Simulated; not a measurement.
System: Cd₂SeS, space group P3m1 (No. 156), 4 atoms in the cell.

Space group P3m1 (No. 156). a = 4.251 Å, b = 4.251 Å, c = 6.929 Å, α = 90.00°, β = 90.00°, γ = 120.00°
```
atom  site  symmetry       x       y       z
  Cd    1a       3m.  0.0000  0.0000  0.4893
  Cd    1b       3m.  0.3333  0.6667  0.0106
  Se    1b       3m.  0.3333  0.6667  0.6264
   S    1a       3m.  0.0000  0.0000  0.1217
```

Level of theory: DFT, PBE, plane waves, PAW, no spin polarisation, 6×6×4 k mesh.

Predict the main features of the density of states.

There is a gap; over the k points computed it is 0.74 eV (direct among those points). The upper group of valence states starts about 4.3 eV under the valence-band top (which lies at −0.4 eV on this axis), with a gap beneath it; it holds about 12 electrons a cell. Within the window shown, the tallest peak of the filled states lies 7.6 eV under the valence-band top, at about 34 states per eV and cell.

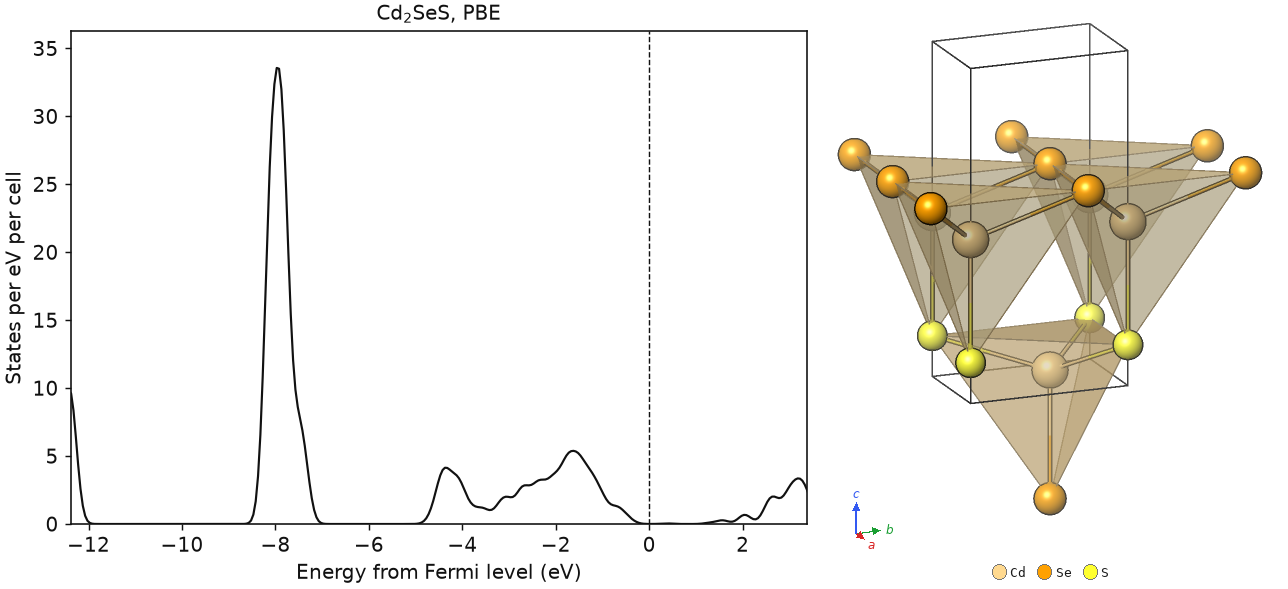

Density of states, beside the structure. Energies are counted from the Fermi level, put mid-gap where there is a gap. The curve is built from the levels of the k mesh with Gaussians 0.3 eV wide, which also blur the band edges.

Run time: the PBE single point behind this (4 atoms in its input) took 5.1 s (wall time) on 4 threads of Intel Xeon at 2.5 GHz (Skylake/Cascade Lake). The command was `dft run input.yaml --threads 4 --pin off --max-ram 4608MiB --backend cpu --events-out ev --progress --plain --runs-dir out`. The host was shared, and the program was a development build.
